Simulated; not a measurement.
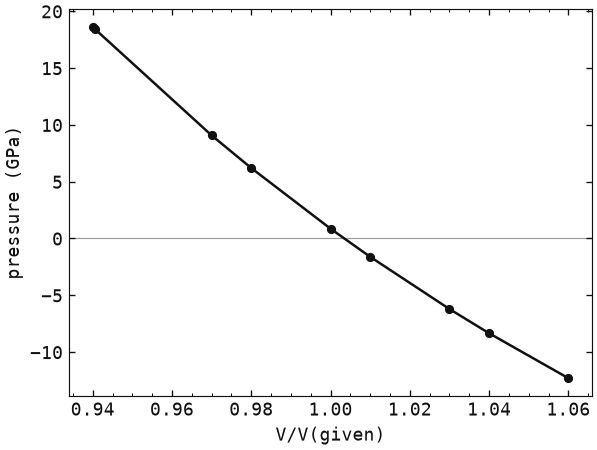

Plotted: pressure against V/V(given) for TiC, space group Fm-3m (No. 225).

Cell as given: a = 3.060 Å, b = 3.060 Å, c = 3.060 Å, α = 60.00°, β = 60.00°, γ = 60.00°; 2 atoms.

Computed with an electronic-structure code: periodic Kohn-Sham DFT of a crystal at fixed atoms, scaled to the stated factor times the given cell; pressure positive in compression. Level: PBE.

- method: frozen-core PAW
- relativity: scalar
- k mesh: 16×16×16
- occupations: Fermi–Dirac
- smearing width: 0.03 eV
- wave cutoff: 420 eV
- PAW set: soft_2

V(given) is 10.13 Å³/atom.

Tabulate the plotted points.

| V/V(given) | pressure (GPa) |
| --- | --- |
| 0.9400 | 18.6 |
| 0.9405 | 18.5 |
| 0.9700 | 9.1 |
| 0.9800 | 6.2 |
| 1.0000 | 0.9 |
| 1.0100 | −1.6 |
| 1.0300 | −6.2 |
| 1.0400 | −8.3 |
| 1.0600 | −12.3 |

Run times: 9 timed runs behind this took 1.9 to 12 s of wall time each (median 2.7 s), on one thread of Intel Xeon 6975P-C (Granite Rapids) or Intel Xeon Platinum 8488C (Sapphire Rapids). Shared hosts; development build.
